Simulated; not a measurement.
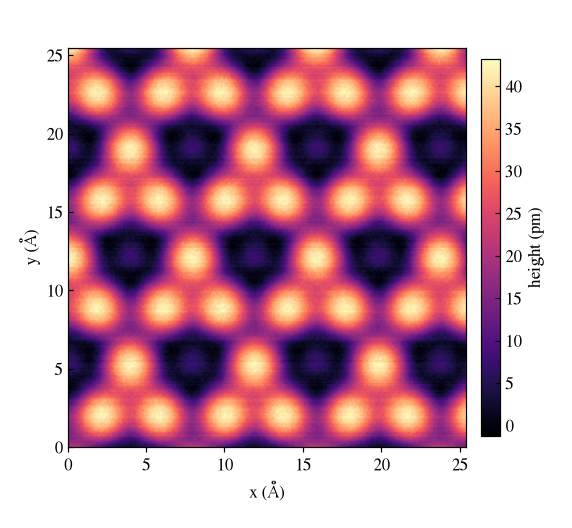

Simulated STM image (constant-current image at a set point of 8.5 × 10⁻⁶ e/Å³, sample bias −0.65 V). Noise was added.

Images follow the Tersoff–Hamann model: the current is the local density of the sample's states between the Fermi level and the bias, at the tip's centre. Zero bias is put in the middle of the gap by convention. Bias windows are sharp sums over the levels of the k mesh.

**Give the periodicity of the image.**

The pattern repeats on a hexagonal lattice with shortest vectors of 7.9 Å at 60° (or 120°), a cell of 54.7 Å², with 3 maxima above 60 % of the range in each cell.

The surface:

Monolayer Te2Pt with one S in place of Te in a 2 × 2 cell. The brightest spots lie over the top Te atoms; the darkest points are over points 1.6 Å to the side of the S dopant.

Level of theory: DFT PBE+D3(BJ), scalar-relativistic, plane waves, PAW. Cutoff 420 eV, 9 × 9 k-points, Gaussian smearing 0.05 eV, dipole correction. The defects repeat every 7.9 Å and interact. No spin polarisation (the relaxation was started with spin and lost its moment; a magnetic state may still lie lower). Spin–orbit coupling is left out; with Te and Pt it can shift levels and gaps.

Timing: 3 timed runs behind this (inputs of 3 to 12 atoms) took 11 s to 2.2 min of wall time each, on 4 threads of Intel Xeon 6975P-C (Granite Rapids). For example: PBE+D3(BJ) relaxation, 2.2 min. Launch command: `dft run input.yaml --threads 4 --pin off --max-ram 8847MiB --backend cpu --events-out ev --progress --plain --runs-dir out`. The hosts were shared, and the program was a development build.
